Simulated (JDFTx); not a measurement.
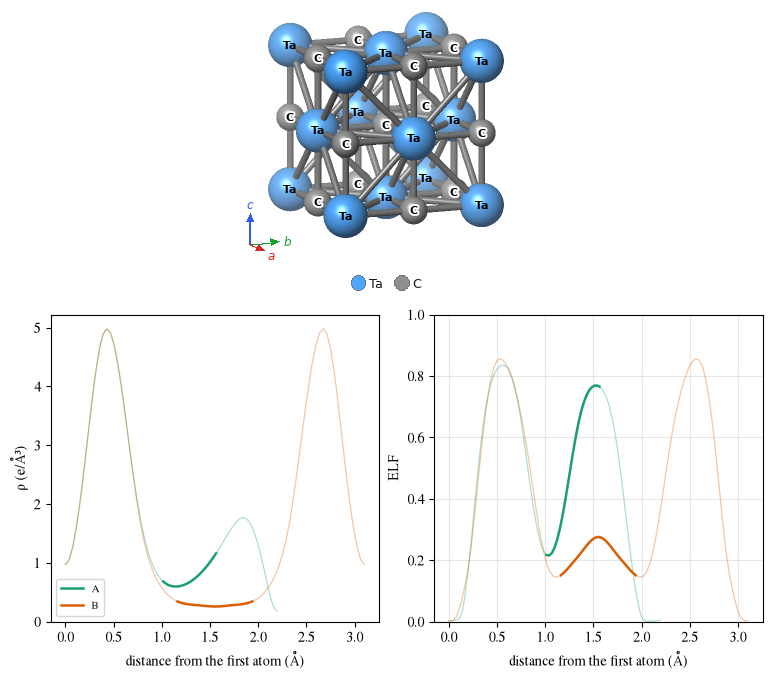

Figure 1: TaC. Valence electron density and ELF along straight lines between neighbouring atoms. Thin, pale parts lie inside the atomic spheres. The structure is drawn too.

Space group Fm-3m; computed pressure about 22 GPa in this cell.

Level of theory: JDFTx, Kohn-Sham DFT of a periodic cell, PBE, PseudoDojo-SR-PBE-0.5-standard.

Core electrons are replaced by pseudopotentials, and the valence fields are smoothed inside the atomic spheres.

Question: Which curve belongs to which contact (Ta–C and Ta–Ta)? The first atom named is at distance zero.

Answer: Curve A: Ta–C (2.19 Å): the density is about 0.61 e/Å³ at the midpoint; the ELF peaks at about 0.75 in the valence shell of C, 0.7 Å from its nucleus, and is about 0.25 at the midpoint. Curve B: Ta–Ta (3.10 Å): the density is about 0.26 e/Å³ at the midpoint; the ELF is about 0.30 at the midpoint; no localised pair shows between them.

Run time: the PBE equation of state behind this (2 atoms in its input) needed 46 s (wall time) on one thread of Arm Neoverse V1. The command was `jdftx -c 1 -i TaC.in -o TaC.out`. The host was shared with other jobs, which can slow a run.
